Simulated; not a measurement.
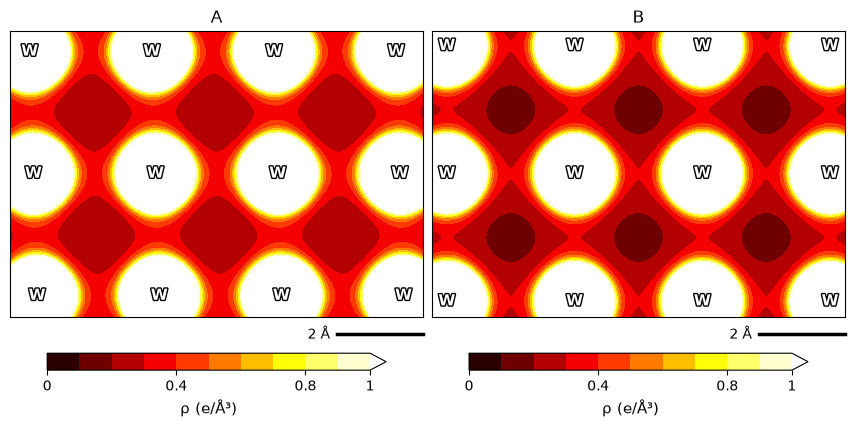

W. The valence pseudo-density of two cells that differ in size and shape, on the (101) plane of each (indices in the axes of the calculation cell), at one length scale and on one colour scale: B has 18.3 Å³ an atom and A 16.2.

Method: DFT r2SCAN, scalar-relativistic, plane waves, PAW.

The density is the valence pseudo-density of a PAW calculation; it isn't the true density close to the nuclei.

### What changes from the larger cell to the smaller?

From the larger cell to the smaller, the shortest W–W contact goes from 2.96 to 2.83 Å, and the density at its midpoint from 0.3 to 0.37 e/Å³; the pressure goes from −28 to −0.3 GPa.

Time and hardware: of two timed runs behind this (r2SCAN single point), the shorter took 19 s of wall time and the longer 35 s, on one thread of Intel Xeon at 2.5 GHz (Skylake/Cascade Lake). Shared hosts; development build.
